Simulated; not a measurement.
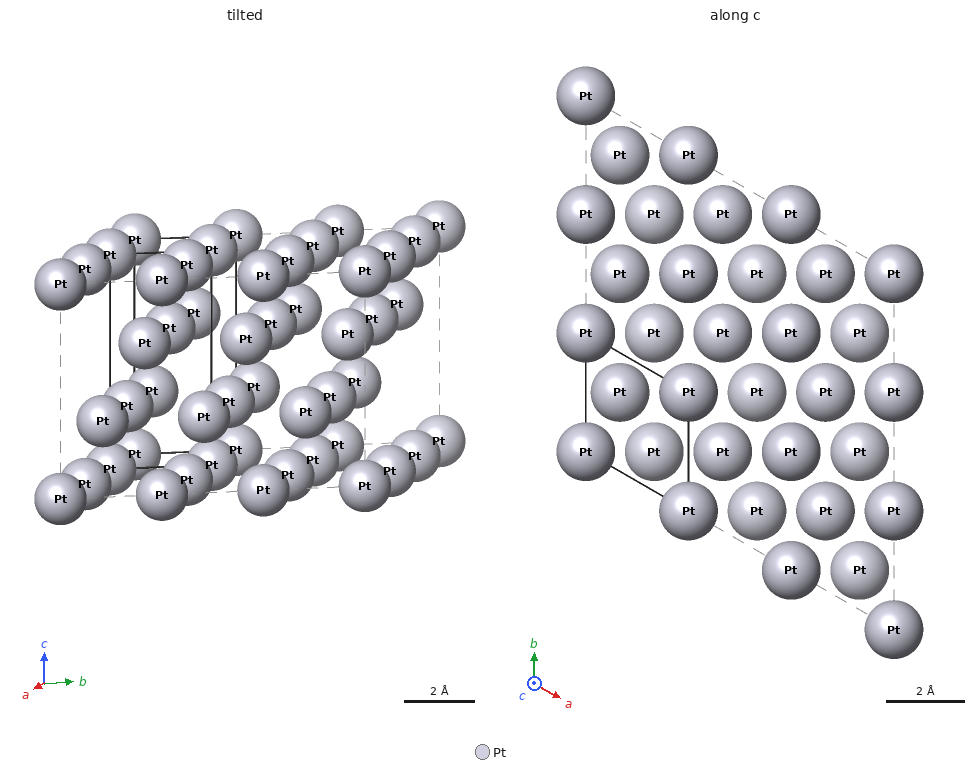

The figure gives a spheres-only picture of the atoms, viewed slightly off an axis and along the c axis. A 3×3×1 array of cells is drawn; the conventional unit cell has the solid edges.

Give a description of the structure.

The element is platinum. Space group R-3m (No. 166), lattice rhombohedral (trigonal R). The cell holds three atoms.

Its origin is a structure as deposited in the Crystallography Open Database. The cell was then strained or its atoms displaced on purpose. A calculation with the program used it as input.

At this level of theory the cell isn't at rest (stretched, at -19 GPa), so its distances can differ from those at equilibrium, the more so the softer the solid.

Cost: the PBEsol single point behind this took 6.9 s (wall time) on one thread of Arm Neoverse V2, with a peak memory of 0.39 GiB. The host was shared, and the program was a development build.
